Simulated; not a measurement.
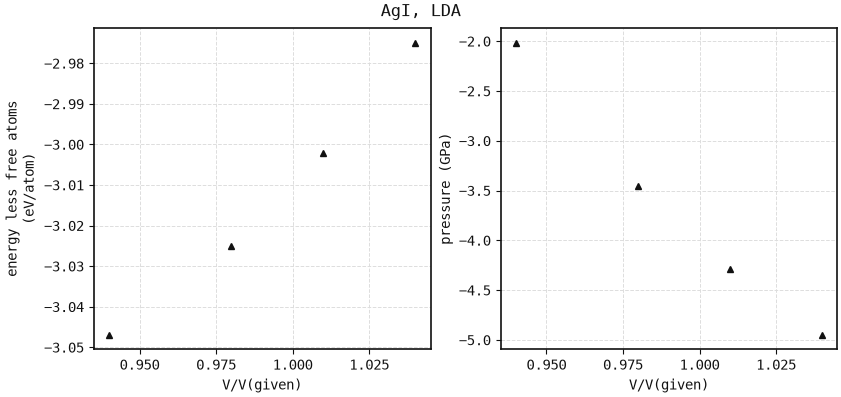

The plot gives the computed energy less free atoms and pressure against V/V(given) for AgI, space group P4/nmm (No. 129).

Cell as given: a = 4.580 Å, b = 4.580 Å, c = 6.000 Å, α = 90.00°, β = 90.00°, γ = 90.00°; 4 atoms.

How it was computed, with an electronic-structure code: periodic Kohn-Sham DFT of a crystal at fixed atoms, scaled to the stated factor times the given cell; pressure positive in compression, energy less spherical unpolarised free atoms. Level: LDA.

method all-electron LAPW; relativity scalar; k mesh 6×6×5; occupations Fermi–Dirac; smearing width 0.02 eV; basis error target 1 (meV/atom); nucleus Gaussian.

V(given) is 31.46 Å³/atom.

The point at V/V(given) 1.00 is left out of the plot. What does the calculation give there?

```tsv
V/V(given)	energy less free atoms (eV/atom)	pressure (GPa)
1.00	-3.0104	-4.027
```

Keep in mind: no spin-orbit coupling on heavy atoms; the volumes run don't bracket the minimum of the energy, so any equilibrium value is extrapolated; the atomic fractions, and in a volume scan the shape, are frozen while scaling, which makes layered, chain and framework solids too stiff.

Run times: 5 timed runs behind this (inputs of 4 atoms) took 49 s to 1.9 min of wall time each (median 49 s), on one thread of Intel Xeon Platinum 8259CL (Skylake/Cascade Lake). Launch command: `dft run input.yaml --threads 1 --pin off --max-ram 4096MiB --backend cpu --events-out ev --progress --plain --runs-dir out`. The hosts were shared, and the program was a development build.
